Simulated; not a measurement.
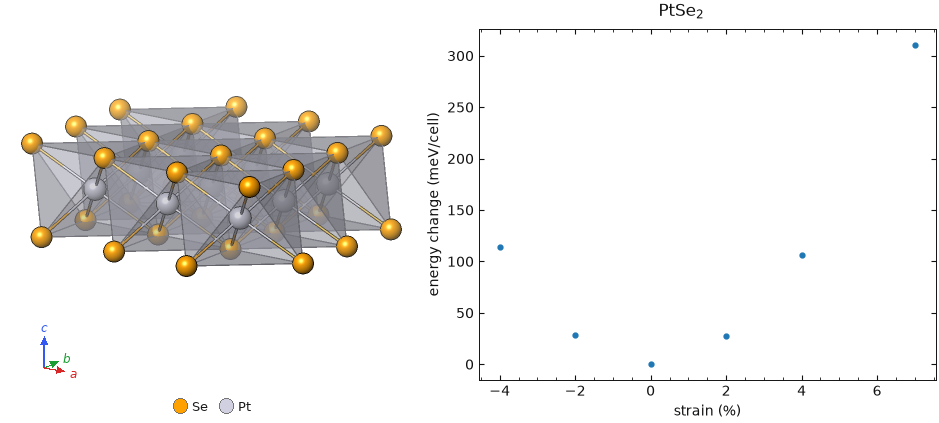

Plotted: energy change against strain for PtSe₂ (a slab or sheet, periodic in two directions). The slab (repeated in the plane, vacuum cut away) is drawn beside the plot.

Structure:
```
CELL_PARAMETERS angstrom
3.70690 0.00000 0.00000
-1.85340 3.21020 0.00000
0.00000 0.00000 31.12160
ATOMIC_POSITIONS crystal
Se 0.66667 0.33333 0.45743
Pt 0.00000 0.00000 0.50000
Se 0.33333 0.66667 0.54257
```

Computed with an electronic-structure code: a free-standing sheet under strain in its plane, atoms relaxed at each strain, energy counts from the given unstrained cell, the sheet is isolated along c, plane waves with PAW datasets, Γ-centred k mesh. Level: PBE with D3(BJ), no spin polarisation.

wave cutoff 420 eV; k mesh 12×12×1; occupations Gaussian; smearing width 0.02 eV; boundary isolated; strain kind biaxial.

**Is the starting structure at a minimum along this coordinate?**

Yes: the energy rises on both sides of the starting structure, which is therefore a minimum along this path.

Keep in mind: xc potential rough in thin density.

Wall time of the runs with 3 atoms in the input: PBE+D3(BJ) relaxation (5 runs), 23 to 36 s each on 2 threads of Arm Neoverse V2; PBE+D3(BJ) cell relaxation, 72 s on 2 threads of Arm Neoverse N1. The times give a sense of scale, and aren't a controlled comparison. The hosts were shared with other jobs. The program was a development build.
